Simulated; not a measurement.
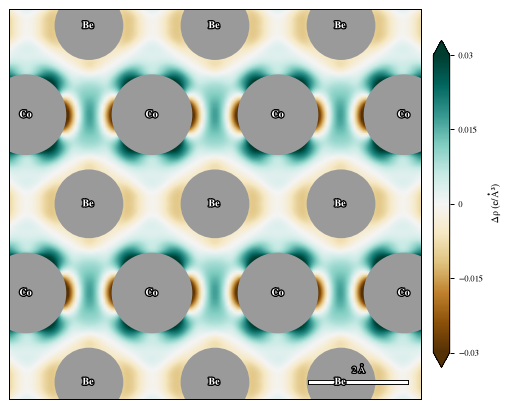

*BeCo. Bonding charge density, ρ(crystal) − Σ ρ(neutral atoms): a map on the (011) plane of the conventional cell, with grey discs over the atomic cores. Cores are masked to 0.7 Å (Be) and 0.8 Å (Co).*

Space group Pm-3m; the calculation finds a residual pressure of about −9 GPa at this fixed cell; spin-polarised. Net moment 0.4 μB in the 2-atom cell of the calculation; other magnetic orders weren't tried.

Computed with DFT PBEsol, scalar-relativistic, plane waves, PAW.

Core electrons are frozen (PAW), so the fields are smoothed inside the atomic spheres.

### What does the deformation density say about the bonding?

Be–Co (2.26 Å): Δρ is +0.010 e/Å³ at the midpoint.
Co–Co (2.61 Å): Δρ is +0.017 e/Å³ at the midpoint.
Over the whole cell, outside the masked cores, the largest gain lies at the edge of the masked core of Co, and the largest loss lies there too, in other directions.
In all about 0.06 e an atom is rearranged against the free atoms.
Bader charges: Be +1.43 and Co −1.43 e. Among metals such charges hang on how the charge between the atoms is shared out.

### Does the calculation give a gap?

It is a metal at this level of theory.

The run behind this (2 atoms in its input) took 17 s of wall time on 2 threads of Arm Neoverse N1, with a peak memory of 0.36 GiB. The command was `dft run input.yaml --threads 2 --pin off --max-ram 4096MiB --backend cpu --events-out ev --progress --plain --runs-dir out`. The host was shared with other jobs. The program was a development build.
